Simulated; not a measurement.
## NiGe: a changed input and its effect

System: NiGe (Pnma, 8 atoms in the cell).
Method of the first run: Kohn-Sham DFT of a periodic cell, PBEsol, built-in PAW, spin-polarised.

The structure derives from an entry of the Crystallography Open Database. Text and figures count atoms from 1; the logs count them from 0 in places.

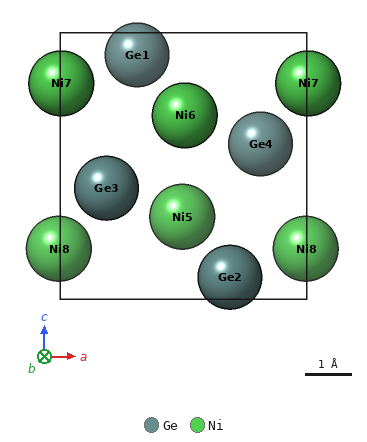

**Figure 1.** The structure as given in the input (spheres-only view of the cell of the calculation, along the b axis; atoms are numbered from 1 in the order of the input).

Input file, the first run:
```yaml
crystal:
  lattice:
    - [5.381, 0.0, 0.0]
    - [0.0, 3.428, 0.0]
    - [0.0, 0.0, 5.811]
  atoms:
    - { symbol: Ge, position: [0.312, 0.75, 0.917] }
    - { symbol: Ge, position: [0.688, 0.25, 0.083] }
    - { symbol: Ge, position: [0.188, 0.25, 0.417] }
    - { symbol: Ge, position: [0.812, 0.75, 0.583] }
    - { symbol: Ni, position: [0.495, 0.75, 0.31], spin: 1.0 }
    - { symbol: Ni, position: [0.505, 0.25, 0.69], spin: 1.0 }
    - { symbol: Ni, position: [0.005, 0.25, 0.81], spin: 1.0 }
    - { symbol: Ni, position: [0.995, 0.75, 0.19], spin: 1.0 }
hamiltonian:
  xc: pbesol
  pseudopotentials: { kind: paw }
magnetization:
  spin_polarized: true
kpoints:
  mp_grid: { grid: [5, 8, 5] }
scf:
  occupations: { method: fermi_dirac, width: 0.05 }
output:
  forces: true
  stress: true
  eigenvalues: true
  write_density: true
  write_potential: true
  elf: true
  volumetric_format: npy
```

Command:
```bash
dft run input.yaml --threads 4 --pin off --max-ram 11264MiB --backend cpu --events-out ev --progress --plain --runs-dir out
```

Hardware: 4 threads of Arm Neoverse V2, 24 GiB of memory available, shared host.

Output, shortened to warnings, some set-up lines, iterations and results (the first run):
```
WARN: the starting moments were not kept: the SCF closed with an absolute magnetisation of 5.7e-7 μB, where they sum to 4 μB in size (4 sites). That is at most 0.1 of that sum. Measured as dr2_m measures the in/out step, that magnetisation stands 9.2e-14 eV from none, at or under the dr2_threshold of 1.0e-7 eV: it is no larger than a step whose dr2_m would equal this threshold. The system may …
Basis set: ecut = 420 eV, 2113 PW (Γ), exchange–correlation on 72×48×80 points (8 copies of the dense FFT grid, shifted against one another)
Symmetry: 8 space group operations
k-points: 45 of 200
Initial density: superposition of atomic densities (chi_scale 0.1, normalization cell)
[...]
SCF iter   1: F=—  HF=-40231.327794 eV  |F-HF|=—  |Δ(HF+E_count)|=         —  Δρ=9.58e-2 (↑9.58e-2 ↓6.70e-2)  dr2=1.53e0  dr2_m=6.08e0  M=0.351 μB ∫|m|=0.602 μB  β_m=0.30  …
SCF iter   2: F=—  HF=-40231.851292 eV  |F-HF|=—  |Δ(HF+E_count)|=   5.23e-1  Δρ=7.65e-2 (↑4.62e-2 ↓7.65e-2)  dr2=1.93e0  dr2_m=3.47e0  M=0.224 μB ∫|m|=0.411 μB  β_m=0.61  …
SCF iter   3: F=—  HF=-40235.734454 eV  |F-HF|=—  |Δ(HF+E_count)|=    3.88e0  Δρ=3.80e-2 (↑2.17e-2 ↓3.80e-2)  dr2=1.13e0  dr2_m=7.80e-1  M=0.089 μB ∫|m|=0.206 μB  β_m=0.81  …
SCF iter   4: F=—  HF=-40237.146323 eV  |F-HF|=—  |Δ(HF+E_count)|=    1.41e0  Δρ=2.25e-2 (↑2.14e-2 ↓2.25e-2)  dr2=1.88e0  dr2_m=3.78e-4  M=-0.001 μB ∫|m|=0.021 μB  β_m=0.75  …
SCF iter   5: F=—  HF=-40236.795163 eV  |F-HF|=—  |Δ(HF+E_count)|=   3.51e-1  Δρ=5.78e-3 (↑5.78e-3 ↓4.48e-3)  dr2=5.31e-2  dr2_m=5.53e-4  M=0.002 μB ∫|m|=0.010 μB  β_m=0.84  …
SCF iter   6: F=—  HF=-40236.814817 eV  |F-HF|=—  |Δ(HF+E_count)|=   1.97e-2  Δρ=5.14e-3 (↑5.14e-3 ↓5.12e-3)  dr2=6.14e-2  dr2_m=9.80e-7  M=-0.000 μB ∫|m|=0.002 μB  β_m=0.92  …
SCF iter   7: F=—  HF=-40236.812240 eV  |F-HF|=—  |Δ(HF+E_count)|=   2.58e-3  Δρ=7.42e-4 (↑7.42e-4 ↓4.29e-4)  dr2=5.26e-4  dr2_m=2.44e-4  M=-0.002 μB ∫|m|=0.004 μB  β_m=0.96  …
SCF iter   8: F=—  HF=-40236.812344 eV  |F-HF|=—  |Δ(HF+E_count)|=   1.04e-4  Δρ=2.19e-4 (↑2.07e-4 ↓2.19e-4)  dr2=1.71e-4  dr2_m=8.26e-8  M=0.000 μB ∫|m|=0.000 μB  β_m=0.98  …
SCF iter   9: F=—  HF=-40236.812330 eV  |F-HF|=—  |Δ(HF+E_count)|=   1.40e-5  Δρ=7.61e-5 (↑7.61e-5 ↓7.32e-5)  dr2=1.98e-5  dr2_m=1.37e-8  M=0.000 μB ∫|m|=0.000 μB  β_m=0.99  …
SCF iter  10: F=—  HF=-40236.812328 eV  |F-HF|=—  |Δ(HF+E_count)|=   1.91e-6  Δρ=1.29e-5 (↑1.16e-5 ↓1.29e-5)  dr2=5.66e-7  dr2_m=1.25e-9  M=0.000 μB ∫|m|=0.000 μB  β_m=0.98  …
SCF iter  11: F=—  HF=-40236.812328 eV  |F-HF|=—  |Δ(HF+E_count)|=  8.59e-10  Δρ=1.09e-5 (↑1.04e-5 ↓1.09e-5)  dr2=3.68e-7  dr2_m=1.27e-10  M=0.000 μB ∫|m|=0.000 μB  β_m=0.99  …
SCF iter  12: F=—  HF=-40236.812328 eV  |F-HF|=—  |Δ(HF+E_count)|=   3.60e-8  Δρ=2.39e-6 (↑2.32e-6 ↓2.39e-6)  dr2=1.70e-8  dr2_m=1.46e-12  M=0.000 μB ∫|m|=0.000 μB  β_m=0.88  …
SCF iter  13: F=-40236.812328 eV  HF=-40236.812328 eV  |F-HF|=1.07e-8  |Δ(HF+E_count)|=   2.12e-9  Δρ=1.86e-6 (↑1.84e-6 ↓1.86e-6)  dr2=1.09e-8  dr2_m=1.37e-13  M=-0.000 μB …
SCF 1 converged in 13 iterations: F = -40236.812328 eV  dr2 = 1.09e-8
WARN: the starting moments were not kept: the SCF closed with an absolute magnetisation of 5.7e-7 μB, where they sum to 4 μB in size (4 sites). That is at most 0.1 of that sum. Measured as dr2_m measures the in/out step, that magnetisation stands 9.2e-14 eV from none, at or under the dr2_threshold …
SCF converged after 13 iterations
Magnetization: -0.0000 μB (64.0000 up, 64.0000 down)
Absolute magnetization: 0.0000 μB (∫|ρ↑−ρ↓|, with the PAW one-centre terms)
Spin contamination: 0.0000 ħ² per cell (⟨S²⟩ above its minimum at these occupations)
Per-site moments (μB) at R_I (Å): [(3.1588905256252913e-9, 0.9608992184389613), (3.1588903293036e-9, 0.9608992184389614), (3.158890183138919e-9, 0.9608992184389611), (3.158890269840917e-9, 0.9608992184389613), (-7.292987221325226e-8, 0.9608992184389613), (-7.29298719731694e-8, 0.9608992184389611), …
Free energy (F): -40236.812328 eV
Harris-Foulkes:  -40236.812328 eV  (|F-HF|=1.07e-8)
Internal energy: -40236.789778 eV  (E = F + TS)
E sigma→0 (E₀):  -40236.801053 eV
Entropy (-TS):   -0.022550 eV (-2.819 meV/atom)
Fermi energy:    15.397160 eV
--- Per-component energies (eV) ---
  E_band       = -1582.462259
  E_kinetic    = 1590.678490
[...]
```

The input of the second run differs as follows (lines with − go, lines with + come):
```diff
-    - { symbol: Ge, position: [0.312, 0.75, 0.917] }
-    - { symbol: Ge, position: [0.688, 0.25, 0.083] }
-    - { symbol: Ge, position: [0.188, 0.25, 0.417] }
-    - { symbol: Ge, position: [0.812, 0.75, 0.583] }
-    - { symbol: Ni, position: [0.495, 0.75, 0.31], spin: 1.0 }
-    - { symbol: Ni, position: [0.505, 0.25, 0.69], spin: 1.0 }
-    - { symbol: Ni, position: [0.005, 0.25, 0.81], spin: 1.0 }
-    - { symbol: Ni, position: [0.995, 0.75, 0.19], spin: 1.0 }
+    - { symbol: Ge, position: [0.3087, 0.744841, 0.915706] }
+    - { symbol: Ge, position: [0.694681, 0.263746, 0.078093] }
+    - { symbol: Ge, position: [0.185485, 0.263113, 0.41681] }
+    - { symbol: Ge, position: [0.812352, 0.757066, 0.583571] }
+    - { symbol: Ni, position: [0.490522, 0.76363, 0.302733], spin: 1.0 }
+    - { symbol: Ni, position: [0.505478, 0.241333, 0.689186], spin: 1.0 }
+    - { symbol: Ni, position: [0.00236, 0.246505, 0.815614], spin: 1.0 }
+    - { symbol: Ni, position: [0.996521, 0.75583, 0.195618], spin: 1.0 }
```

What does this change do to the results?

With the same functional and potentials, the second run lies 6.9 meV per atom higher. The pressure goes from −3.24 to −2.83 GPa. The largest force goes from 0.180 to 0.788 eV/Å. The SCF takes 17 iterations against 13. The irreducible k-points go from 45 to 101. On the same kind of shared host the second run took about 5.2 times as long.

Output, shortened to warnings, some set-up lines, iterations and results (the second run):
```
WARN: the starting moments were not kept: the SCF closed with an absolute magnetisation of 5.0e-7 μB, where they sum to 4 μB in size (4 sites). That is at most 0.1 of that sum. Measured as dr2_m measures the in/out step, that magnetisation stands 1.1e-13 eV from none, at or under the dr2_threshold of 1.0e-7 eV: it is no larger than a step whose dr2_m would equal this threshold. The system may …
Basis set: ecut = 420 eV, 2113 PW (Γ), exchange–correlation on 72×48×80 points (8 copies of the dense FFT grid, shifted against one another)
Symmetry: 1 space group operations
k-points: 101 of 200 (time reversal used)
Initial density: superposition of atomic densities (chi_scale 0.1, normalization cell)
[...]
SCF iter   1: F=—  HF=-40231.237161 eV  |F-HF|=—  |Δ(HF+E_count)|=         —  Δρ=9.59e-2 (↑9.59e-2 ↓6.70e-2)  dr2=1.54e0  dr2_m=6.08e0  M=0.349 μB ∫|m|=0.601 μB  β_m=0.30  …
SCF iter   2: F=—  HF=-40231.762336 eV  |F-HF|=—  |Δ(HF+E_count)|=   5.25e-1  Δρ=7.65e-2 (↑4.62e-2 ↓7.65e-2)  dr2=1.94e0  dr2_m=3.47e0  M=0.223 μB ∫|m|=0.410 μB  β_m=0.61  …
SCF iter   3: F=—  HF=-40235.663331 eV  |F-HF|=—  |Δ(HF+E_count)|=    3.90e0  Δρ=3.82e-2 (↑2.17e-2 ↓3.82e-2)  dr2=1.14e0  dr2_m=7.84e-1  M=0.087 μB ∫|m|=0.206 μB  β_m=0.81  …
SCF iter   4: F=—  HF=-40237.091578 eV  |F-HF|=—  |Δ(HF+E_count)|=    1.43e0  Δρ=2.25e-2 (↑2.14e-2 ↓2.25e-2)  dr2=1.88e0  dr2_m=3.84e-4  M=-0.002 μB ∫|m|=0.020 μB  β_m=0.75  …
SCF iter   5: F=—  HF=-40236.743031 eV  |F-HF|=—  |Δ(HF+E_count)|=   3.49e-1  Δρ=6.09e-3 (↑6.09e-3 ↓5.00e-3)  dr2=6.65e-2  dr2_m=5.09e-4  M=0.001 μB ∫|m|=0.010 μB  β_m=0.80  …
[... 8 lines ...]
SCF iter  14: F=—  HF=-40236.757346 eV  |F-HF|=—  |Δ(HF+E_count)|=   3.35e-7  Δρ=1.53e-5 (↑1.52e-5 ↓1.53e-5)  dr2=7.18e-7  dr2_m=7.09e-12  M=0.000 μB ∫|m|=0.000 μB  β_m=0.62  …
SCF iter  15: F=—  HF=-40236.757346 eV  |F-HF|=—  |Δ(HF+E_count)|=   1.90e-8  Δρ=5.93e-6 (↑5.93e-6 ↓5.74e-6)  dr2=1.12e-7  dr2_m=5.85e-11  M=-0.000 μB ∫|m|=0.000 μB  β_m=0.53 …
SCF iter  16: F=—  HF=-40236.757346 eV  |F-HF|=—  |Δ(HF+E_count)|=  8.73e-10  Δρ=1.24e-6 (↑1.23e-6 ↓1.24e-6)  dr2=6.31e-9  dr2_m=2.97e-13  M=-0.000 μB ∫|m|=0.000 μB  β_m=0.52 …
SCF iter  17: F=-40236.757346 eV  HF=-40236.757346 eV  |F-HF|=7.04e-9  |Δ(HF+E_count)|=   1.14e-9  Δρ=1.40e-6 (↑1.40e-6 ↓1.39e-6)  dr2=8.23e-9  dr2_m=2.35e-13  M=-0.000 μB …
SCF 1 converged in 17 iterations: F = -40236.757346 eV  dr2 = 8.23e-9
WARN: the starting moments were not kept: the SCF closed with an absolute magnetisation of 5.0e-7 μB, where they sum to 4 μB in size (4 sites). That is at most 0.1 of that sum. Measured as dr2_m measures the in/out step, that magnetisation stands 1.1e-13 eV from none, at or under the dr2_threshold …
SCF converged after 17 iterations
Magnetization: -0.0000 μB (64.0000 up, 64.0000 down)
Absolute magnetization: 0.0000 μB (∫|ρ↑−ρ↓|, with the PAW one-centre terms)
Spin contamination: 0.0000 ħ² per cell (⟨S²⟩ above its minimum at these occupations)
Per-site moments (μB) at R_I (Å): [(5.338703168971518e-9, 0.9646672878479623), (3.94437749585085e-9, 0.9289045463866302), (3.5977667649653995e-9, 0.965253172030171), (4.582712716463678e-9, 0.9816099139517881), (-9.163613573986633e-8, 0.9816099139517881), (-1.144139286450917e-7, 0.965253172030171), …
Free energy (F): -40236.757346 eV
Harris-Foulkes:  -40236.757346 eV  (|F-HF|=7.04e-9)
Internal energy: -40236.735065 eV  (E = F + TS)
E sigma→0 (E₀):  -40236.746206 eV
Entropy (-TS):   -0.022280 eV (-2.785 meV/atom)
Fermi energy:    15.394174 eV
--- Per-component energies (eV) ---
  E_band       = -1582.993394
  E_kinetic    = 1591.012131
[...]
```

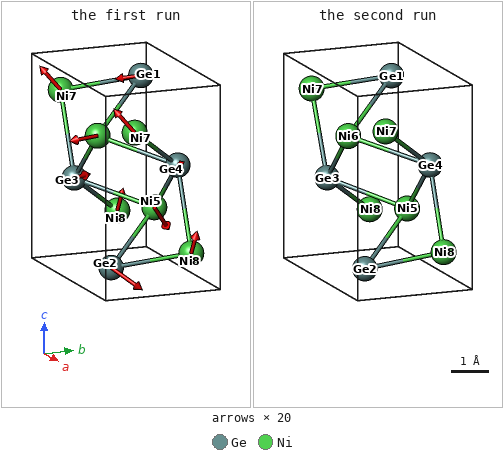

**Figure 2.** The two input geometries at one scale (ball-and-stick view of the cell of the calculation, seen slightly off an axis). The red arrows on the first give the shifts of the atoms relative to the cell, with their mean removed, magnified 20 times. Ge2 moves most: 0.057 Å. Largest moves by element: Ge 0.057 Å, Ni 0.055 Å. (The mean shift of all atoms is removed.) The cell doesn't change. Among the contacts that change: Ge2–Ni7 2.329 → 2.252 Å, Ge4–Ni5 2.329 → 2.380 Å, Ge3–Ni8 2.399 → 2.353 Å, Ge4–Ni6 2.460 → 2.421 Å.

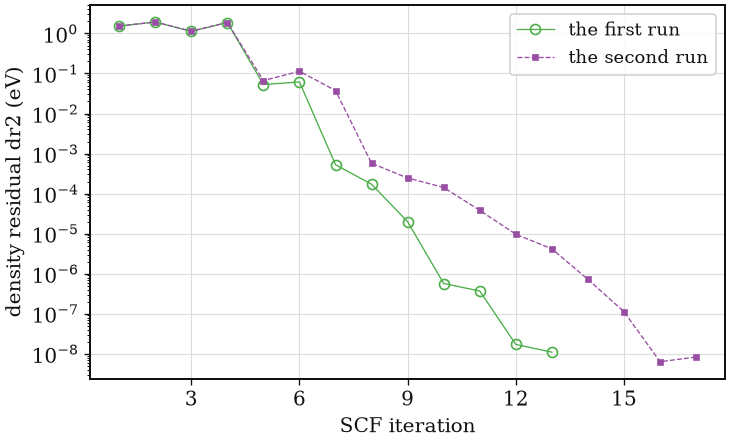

**Figure 3.** Convergence of the two runs: density residual dr2 against the SCF iteration. The first run takes 13 iterations in all, and the second run takes 17.

The two runs side by side:

| quantity | the first run | the second run |
| --- | --- | --- |
| outcome | converged | converged |
| free energy per atom (eV) | −5029.6015 | −5029.5947 |
| energy per atom, smearing taken to zero (eV) | −5029.6001 | −5029.5933 |
| gap on the mesh (eV) | 0.00 | 0.00 |
| net moment of the cell (μB) | 0.00 | 0.00 |
| absolute moment of the cell (μB) | 0.00 | 0.00 |
| pressure (GPa) | −3.24 | −2.83 |
| largest force (eV/Å) | 0.180 | 0.788 |
| SCF iterations | 13 | 17 |
| irreducible k-points | 45 | 101 |
| plane waves at Γ | 2113 | 2113 |
| wall time (shared host) | 21 s | 1.9 min |

For both runs: Warnings: starting moments were lost or changed.
